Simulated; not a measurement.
Band-structure calculation, with input and output: SrZrO$_{3}$

System: SrZrO$_{3}$ (Pm-3m, 5 atoms in the cell).
Method: DFT, PBE with spin-orbit coupling, plane waves, PAW.

The structure derives from a Materials Project entry. The geometry comes from this level: r2SCAN.

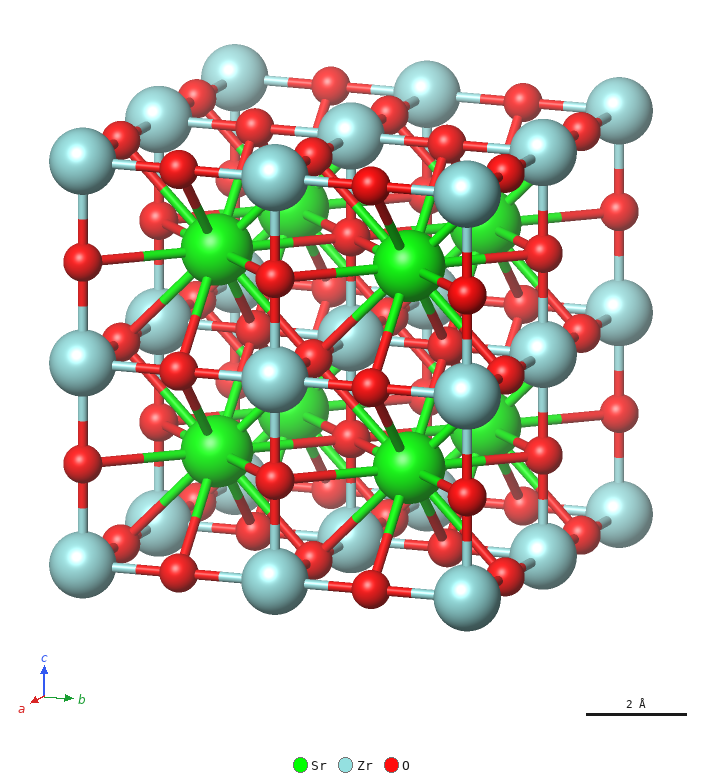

Figure 1. The structure as given in the input (ball-and-stick view of the cell of the calculation, repeated 2 × 2 × 2, seen slightly off an axis). An atom can appear more than once, as a periodic image.

## The input
```yaml
crystal:
  lattice:
    - [4.1476729272, 0.0, 0.0]
    - [0.0, 4.1476729272, 0.0]
    - [0.0, 0.0, 4.1476729272]
  atoms:
    - { symbol: Sr, position: [0.5, 0.5, 0.5] }
    - { symbol: Zr, position: [0.0, 0.0, 0.0] }
    - { symbol: O, position: [0.0, 0.5, 0.0] }
    - { symbol: O, position: [0.0, 0.0, 0.5] }
    - { symbol: O, position: [0.5, 0.0, 0.0] }
kpoints:
  mp_grid: { grid: [6, 6, 6] }
  band_path:
    path: [[0.0, 0.0, 0.0], [0.0, 0.5, 0.0], [0.5, 0.5, 0.0], [0.5, 0.5, 0.5]]
    npoints: 1
hamiltonian:
  xc: pbe
scf:
  occupations: { method: fixed }
  n_extra_bands: 10
magnetization:
  noncollinear: true
  spin_orbit: true
output:
  forces: true
  stress: true
  eigenvalues: true
```

Machine: 4 threads of Arm Neoverse V2, 24 GiB of memory available, shared host.

Launch command:
```bash
dft run input.yaml --threads 4 --pin off --max-ram 6451MiB --backend cpu --events-out ev --progress --plain --runs-dir out
```

## The program's output
```
scf.n_extra_bands = 10 over 40 filled bands (N_el = 40.0): the run solves 50 bands
Engine: dft, aarch64-unknown-linux-gnu
Pseudopotentials: kind: paw_fr
Pseudopotential: Sr, paw_fr, valence charge 10, recommended cutoff 420 eV (normal), Sr.paw#standard-fr
Pseudopotential: Zr, paw_fr, valence charge 12, recommended cutoff 420 eV (normal), Zr.paw#standard-fr
Pseudopotential: O, paw_fr, valence charge 6, recommended cutoff 420 eV (normal), O.paw#standard-fr
Functional definition: PBE
  parameter kappa = 0.804
  parameter beta = 0.06672455060314922
  exchange = pbe_x(kappa = kappa, mu = beta*pi^2/3)
  correlation = pbe_c(beta = beta)
non-collinear run that drives no moment, with spin-orbit: no starting moment large enough to seed its density (crystal.atoms[].spin), no starting occupations that ask for one, no magnetisation constraint and no magnetic field, so the semilocal B_xc is pinned to zero
Crystal: 5 atoms, lattice volume = 71.353 Å³
Basis set: ecut = 420 eV, 1365 PW (Γ), exchange–correlation on 60×60×60 points (8 copies of the dense FFT grid, shifted against one another)
Bands: 50, of which v1, the nominal top of the filled ones, is band 40 counted from 1 (39 counted from 0)
Symmetry: 48 space group operations + 48 with time reversal
Magnetic group: BNS 221.93 (UNI 1595), of the structure as read, at distance tolerance 4.1e-5 Å
k-points: 20 of 216
Projection manifold: j_resolved (fully-relativistic pseudo-atomic orbitals)
Non-local potential: Sr, projectors of the file, l = 0: 3, l = 1: 4, l = 2: 4
Non-local potential: Zr, projectors of the file, l = 0: 3, l = 1: 4, l = 2: 4, l = 3: 4
Non-local potential: O, projectors of the file, l = 0: 2, l = 1: 4, l = 2: 2
PAW form: soft (Blöchl's): semilocal exchange-correlation on the pseudo side does not see the compensation charge
PAW one-centre angular grid: Sr, 110 points (default); XC on 64 Gauss nodes
PAW one-centre angular grid: Zr, 590 points (default); XC on 64 Gauss nodes
PAW one-centre angular grid: O, 110 points (default); XC on 64 Gauss nodes
Initial density: superposition of atomic densities (chi_scale 0.1, normalization cell, long waves kept (reshape's long-wave potential 0.00 eV rms))
Initial wavefunctions: pseudopotential atomic-orbital guess
Functional: x = pbe(κ = 0.804, μ = 0.2195149727645171), c = pbe(β = 0.06672455060314922)
SCF iter   1: F=—  HF=-9440.740648 eV  |F-HF|=—  |Δ(HF+E_count)|=         —  Δρ=4.99e-2  dr2=1.26e0  dr2_m=0.00e0 (ungated)  ethr=3.10e-3  |M|=0.00e0 ∫|m|=0.00e0 μB  |m|>n=0.0e0 m-floor=0.0e0 τ_xc=0.0e0  β_m=0.30  ⟨swp⟩=6.2  Hψ=2208  notcnv=0  defer=98
preconditioner: auto → Resta (q_TF=auto, 2.477 Å⁻¹)  ε∞=3.8  [insulator: Δε(μ)=2.889 eV  Ē_g=15.404 eV  n_scr=18 (ndim 8)  ℏωp=25.6 eV  f_vac=0.000  ε∞_Penn≈3.8]
spin=Noncollinear: Resta preconditioning applied to the charge; magnetization (m_x, m_y, m_z) channels mix plain (no charge-response kernel on spin).
SCF iter   2: F=—  HF=-9440.637767 eV  |F-HF|=—  |Δ(HF+E_count)|=   1.03e-1  Δρ=3.45e-2  dr2=6.47e-1  dr2_m=0.00e0 (ungated)  ethr=3.10e-3  |M|=0.00e0 ∫|m|=0.00e0 μB  |m|>n=0.0e0 m-floor=0.0e0 τ_xc=0.0e0  β_m=0.65  ⟨swp⟩=2.1  Hψ=637  notcnv=0  defer=98
SCF iter   3: F=—  HF=-9440.620482 eV  |F-HF|=—  |Δ(HF+E_count)|=   1.73e-2  Δρ=1.40e-2  dr2=8.58e-2  dr2_m=0.00e0 (ungated)  ethr=1.62e-3  |M|=0.00e0 ∫|m|=0.00e0 μB  |m|>n=0.0e0 m-floor=0.0e0 τ_xc=0.0e0  β_m=0.58  ⟨swp⟩=3.0  Hψ=944  notcnv=0  defer=96
SCF iter   4: F=—  HF=-9440.614175 eV  |F-HF|=—  |Δ(HF+E_count)|=   6.31e-3  Δρ=3.82e-3  dr2=6.46e-3  dr2_m=0.00e0 (ungated)  ethr=2.15e-4  |M|=0.00e0 ∫|m|=0.00e0 μB  |m|>n=0.0e0 m-floor=0.0e0 τ_xc=0.0e0  β_m=0.79  ⟨swp⟩=2.8  Hψ=743  notcnv=0  defer=116
SCF iter   5: F=—  HF=-9440.619259 eV  |F-HF|=—  |Δ(HF+E_count)|=   5.08e-3  Δρ=5.18e-4  dr2=1.57e-4  dr2_m=0.00e0 (ungated)  ethr=1.61e-5  |M|=0.00e0 ∫|m|=0.00e0 μB  |m|>n=0.0e0 m-floor=0.0e0 τ_xc=0.0e0  β_m=0.81  ⟨swp⟩=3.5  Hψ=958  notcnv=0  defer=122
SCF iter   6: F=—  HF=-9440.619516 eV  |F-HF|=—  |Δ(HF+E_count)|=   2.56e-4  Δρ=1.65e-4  dr2=1.95e-5  dr2_m=0.00e0 (ungated)  ethr=3.92e-7  |M|=0.00e0 ∫|m|=0.00e0 μB  |m|>n=0.0e0 m-floor=0.0e0 τ_xc=0.0e0  β_m=0.91  ⟨swp⟩=2.4  Hψ=827  notcnv=0  defer=122
SCF iter   7: F=—  HF=-9440.619555 eV  |F-HF|=—  |Δ(HF+E_count)|=   3.94e-5  Δρ=3.44e-5  dr2=1.25e-6  dr2_m=0.00e0 (ungated)  ethr=4.88e-8  |M|=0.00e0 ∫|m|=0.00e0 μB  |m|>n=0.0e0 m-floor=0.0e0 τ_xc=0.0e0  β_m=0.95  ⟨swp⟩=2.2  Hψ=783  notcnv=0  defer=114
SCF iter   8: F=-9440.619556 eV  HF=-9440.619556 eV  |F-HF|=2.01e-8  |Δ(HF+E_count)|=   1.14e-6  Δρ=6.09e-6  dr2=1.67e-8  dr2_m=0.00e0 (ungated)  ethr=2.50e-10  |M|=0.00e0 ∫|m|=0.00e0 μB  |m|>n=0.0e0 m-floor=0.0e0 τ_xc=0.0e0  ⟨swp⟩=16.9  Hψ=3553  notcnv=0
SCF 1 converged in 8 iterations: F = -9440.619556 eV  dr2 = 1.67e-8
  greatest PAW one-centre occupation: 0.995 electrons in one spin orbital (limit 2), on the Zr atom at site 1 (counted from 0), in its partial waves of l = 0
```

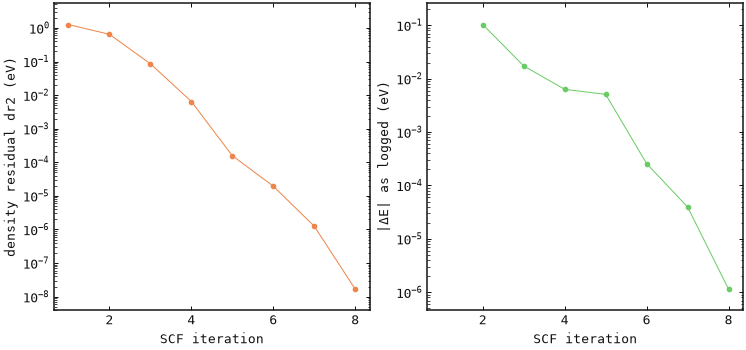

Figure 2. Convergence of the self-consistent field: density residual dr2 and size of the energy change against the SCF iteration. The residual falls at every step.

```
NSCF: frozen V_eff on 4 k-points
SCF converged after 8 iterations
Magnetization: |M| = 0.0000 μB,  M = (+0.0000, +0.0000, +0.0000) μB
Absolute magnetization: 0.0000 μB (∫|m|)
  site 0: m = (+0.0000, +0.0000, +0.0000) μB, |m| = 0.0000 μB  (R = 1.21 Å)
  site 1: m = (+0.0000, +0.0000, +0.0000) μB, |m| = 0.0000 μB  (R = 0.86 Å)
  site 2: m = (+0.0000, +0.0000, +0.0000) μB, |m| = 0.0000 μB  (R = 0.86 Å)
  site 3: m = (+0.0000, +0.0000, +0.0000) μB, |m| = 0.0000 μB  (R = 0.86 Å)
  site 4: m = (+0.0000, +0.0000, +0.0000) μB, |m| = 0.0000 μB  (R = 0.86 Å)
Free energy (F): -9440.619556 eV
Harris-Foulkes:  -9440.619556 eV  (|F-HF|=2.01e-8)
Internal energy: -9440.619556 eV  (E = F + TS)
E sigma→0 (E₀):  -9440.619556 eV
Fermi energy:    9.043647 eV
--- Per-component energies (eV) ---
  E_band       = -172.477823
  E_kinetic    = 1109.320660
  E_local      = -2294.938689  (includes V_loc(G=0)·N_el)
  E_nonlocal   = 420.651858
  E_hartree    = 729.789166
  E_xc         = -560.525612
  E_vxc        = -640.851854  (∫ρ·V_xc dr)
  E_paw        = -6122.787118  (= ΣΔE_a)
  E_vpaw       = -226.248059  (= ΣTr[D̂ρ^β])
  E_aug_tail   = 0.007495  (compensation charges beyond the density's cutoff)
  E_ewald      = -2722.137316
  E_smearing   = -0.000000  (= −TS)
  E_closure    = 0.000000  (closes the sum)
  Σ components = -9440.619556   (vs F -9440.619556, Δ=0.00e0)
--- Forces (eV/Å), atoms counted from 1 ---
  atom   1  Sr     0.00000000     0.00000000     0.00000000
  atom   2  Zr    -0.00000000    -0.00000000    -0.00000000
  atom   3  O      0.00000000     0.00000000     0.00000000
  atom   4  O      0.00000000    -0.00000000     0.00000000
  atom   5  O      0.00000000    -0.00000000     0.00000000
  max |Σ_I F_I| component: 1.70e-29 eV/Å
--- Stress (GPa, compression-positive) ---
        2.795417       0.000000       0.000000
       -0.000000       2.795417       0.000000
        0.000000       0.000000       2.795417
  P = ⅓ Tr σ = 2.7954 GPa (27.954 kbar)
--- Band table (eV; the first three rows and the last of 20) ---
  k-point 0: bands = ["-37.8006", "-37.8006", "-24.3834", "-24.3834", "-17.1839", "-17.1839", "-15.4727", "-15.4727", "-15.4727", "-15.4727", "-7.5449", "-7.5449", "-7.1519", "-7.1519", "-7.1519", "-7.1519", "-7.1235", "-7.1235", "-5.9715", "-5.9715", "-5.9715", "-5.9715", "7.1272", "7.1272", "7.3079", "7.3079", "7.3079", "7.3079", "8.0340", "8.0340", "8.0340", "8.0340", "8.0494", "8.0494", "8.6694", "8.6694", "8.7916", "8.7916", "8.7916", "8.7916", "12.3797", "12.3797", "12.3797", "12.3797", "12.4521", "12.4521", "13.6296", "13.6296", "14.0383", "14.0383"]
  k-point 1: bands = ["-37.7996", "-37.7996", "-24.3815", "-24.3815", "-17.2019", "-17.2019", "-15.5279", "-15.5279", "-15.4704", "-15.4704", "-7.6450", "-7.6450", "-7.1462", "-7.1462", "-7.0537", "-7.0537", "-6.9249", "-6.9249", "-5.9676", "-5.9676", "-5.8849", "-5.8849", "6.8847", "6.8847", "7.1589", "7.1589", "7.2420", "7.2420", "7.7849", "7.7849", "7.7958", "7.7958", "7.8649", "7.8649", "7.9668", "7.9668", "8.6469", "8.6469", "8.7347", "8.7347", "12.4947", "12.4947", "12.9803", "12.9803", "13.0322", "13.0322", "14.1731", "14.1731", "14.4165", "14.4165"]
  k-point 2: bands = ["-37.7978", "-37.7978", "-24.3777", "-24.3777", "-17.2403", "-17.2403", "-15.6286", "-15.6286", "-15.4658", "-15.4658", "-7.8559", "-7.8559", "-7.1347", "-7.1347", "-6.9164", "-6.9164", "-6.4114", "-6.4114", "-5.9599", "-5.9599", "-5.7240", "-5.7240", "5.8782", "5.8782", "7.0269", "7.0269", "7.1026", "7.1026", "7.1231", "7.1231", "7.3565", "7.3565", "7.3868", "7.3868", "7.5549", "7.5549", "8.5771", "8.5771", "8.6764", "8.6764", "12.7080", "12.7080", "14.1910", "14.1910", "14.2487", "14.2487", "15.0067", "15.0067", "15.1901", "15.1901"]
  k-point 19: bands = ["-37.7895", "-37.7895", "-24.3592", "-24.3592", "-17.3884", "-17.3884", "-15.7786", "-15.7786", "-15.7786", "-15.7786", "-7.2448", "-7.2448", "-6.2304", "-6.2304", "-6.1233", "-6.1233", "-6.1233", "-6.1233", "-6.0112", "-6.0112", "-6.0112", "-6.0112", "5.1796", "5.1796", "5.1796", "5.1796", "5.5580", "5.5580", "5.5768", "5.5768", "5.6346", "5.6346", "5.6346", "5.6346", "9.0257", "9.0257", "9.0436", "9.0436", "9.0436", "9.0436", "15.1659", "15.1659", "15.1659", "15.1659", "15.1748", "15.1748", "16.2682", "16.2682", "16.2682", "16.2682"]
```

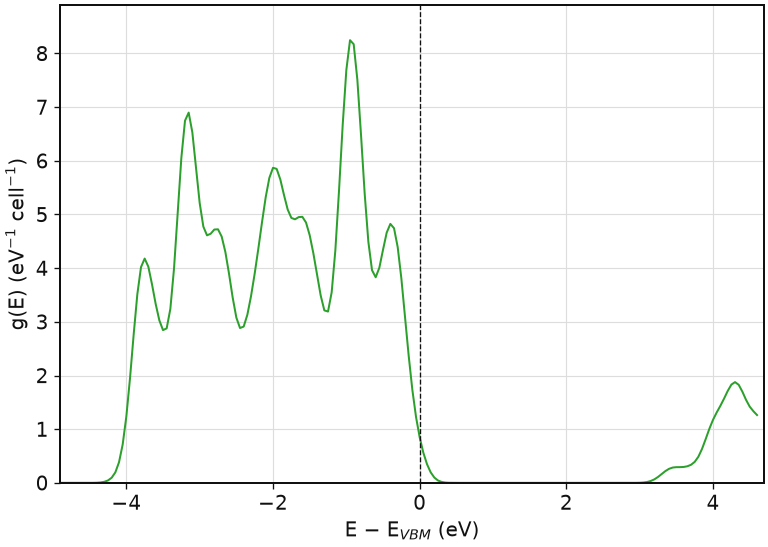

Figure 3. Density of states (the curve is built from the levels of the k mesh with Gaussians 0.3 eV wide, which also blur the band edges), with energies from the valence-band top. There is a gap of 3.34 eV on the k-point mesh. Small ripples come from the finite k-point mesh.

## Summary

| quantity | value |
| --- | --- |
| outcome | converged |
| space group (tolerance 0.01 Å) | Pm-3m (221) |
| electrons treated | 40 |
| free energy | −9440.6196 eV |
| Fermi energy | 9.044 eV |
| gap on the k-point mesh | 3.34 eV |
| net moment of the cell | 0.00 μB |
| integrated absolute moment | 0.00 μB |
| pressure | 2.80 GPa |
| largest force (length of the vector) | under 0.001 eV/Å |
| wall time | 4.8 s (CPU time 18 s) |
| peak memory | 0.64 GiB |
